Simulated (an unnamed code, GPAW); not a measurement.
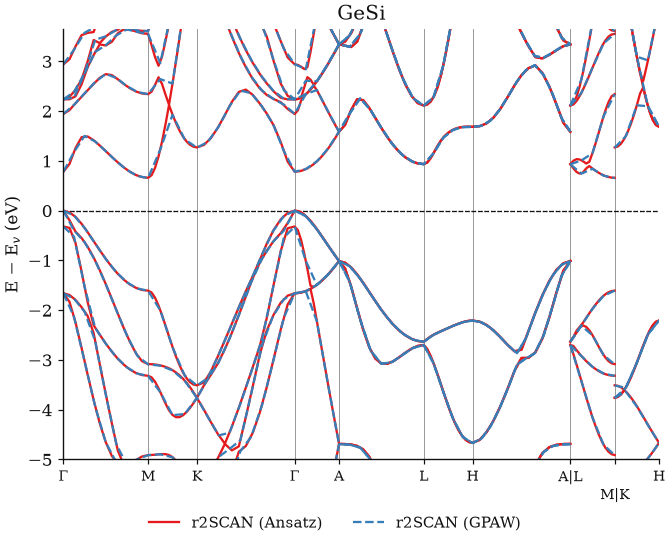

Band structures of wurtzite GeSi, space group P6_3mc, 4 atoms in the cell (a = 3.904 Å, c = 6.451 Å (hexagonal axes)), by two programs with one functional on the same cell. Each is counted from its own valence-band top.

What changes from one program to the other?

The gap hardly changes: r2SCAN (unnamed code) gives a gap of 0.66 eV along the path and r2SCAN (GPAW) gives a gap of 0.66 eV along the path.

Settings. r2SCAN (unnamed code): unnamed-code PAW, no spin polarisation, no spin-orbit coupling, 8×8×4 k mesh, 500 eV cutoff, Fermi-Dirac smearing of 0.05 eV (unnamed code). r2SCAN (GPAW): GPAW PAW data sets (gpaw-data 1.2.1), no spin polarisation, no spin-orbit coupling, 6×6×4 k mesh, 600 eV cutoff, Fermi-Dirac smearing of 0.05 eV (GPAW 26.7.0).

Bands are joined in order of energy. Spin-orbit coupling is left out, which matters for Ge. The PAW data sets were made with another functional. LDA, GGA and most meta-GGA functionals understate gaps. The cell comes from a database of computed structures, and whether it is the stable form of this composition wasn't checked.

Wall-clock times with 4 atoms in the input: r2SCAN band structure in the unnamed code, 20 s on one thread of Intel Xeon at 2.3 GHz. The hosts were shared, so the times are rough. The unnamed code was a development build.
